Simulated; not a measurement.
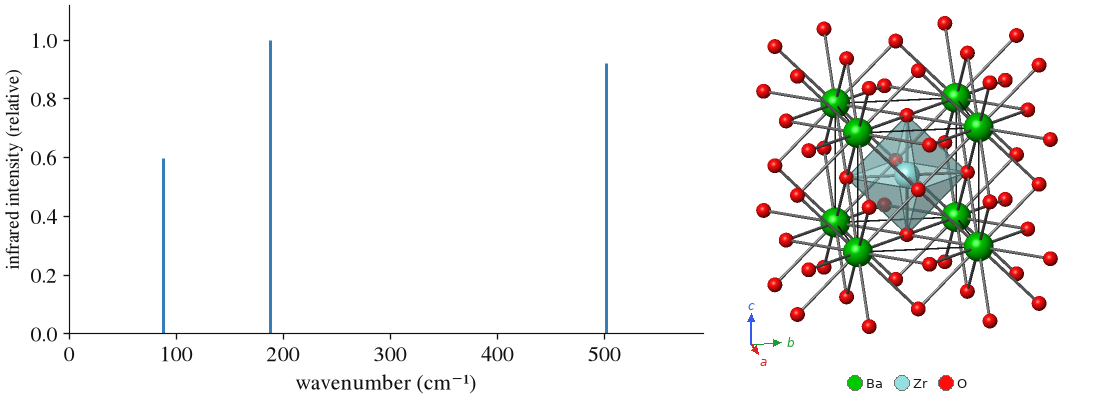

Infrared spectrum of the zone-centre phonons for BaZrO₃, space group Pm-3m (No. 221). The spectrum is scaled to its strongest line. These are zero-field (TO) frequencies; inactive modes don't show. The conventional cell is drawn beside the plot.

The strongest infrared line is at 188.5 cm⁻¹, followed by 502.2 (92 % of it) and 88.0 (60 % of it).

Method: infrared-active and silent optical phonons at the zone centre of an insulator with atoms at rest in the given cell, intensity summed over the level, zero macroscopic field, imaginary frequencies are negative; PAW. Level: PBEsol, no spin polarisation.

| setting | value |
| --- | --- |
| wave cutoff | 420 eV |
| k mesh | 6×6×6 |
| occupations | fixed |
| pressure | 0 GPa |

Starting cell:
```yaml
crystal:
  lattice:
    - [4.18065, 0.00000, 0.00000]
    - [0.00000, 4.18065, 0.00000]
    - [0.00000, 0.00000, 4.18065]
  atoms:
    - { symbol: Ba, position: [0.00000, 0.00000, 0.00000] }
    - { symbol: Zr, position: [0.50000, 0.50000, 0.50000] }
    - { symbol: O, position: [0.00000, 0.50000, 0.50000] }
    - { symbol: O, position: [0.50000, 0.00000, 0.50000] }
    - { symbol: O, position: [0.50000, 0.50000, 0.00000] }
```

Cost: the PBEsol phonon run behind this took 31 s on 2 threads of AMD EPYC 9R45 (Zen 5), with a peak memory of 1 GiB. Command: `dft run input.yaml --threads 2 --pin off --max-ram 7168MiB --backend cpu --events-out ev --progress --plain --runs-dir out`. The host was shared, and the program was a development build.
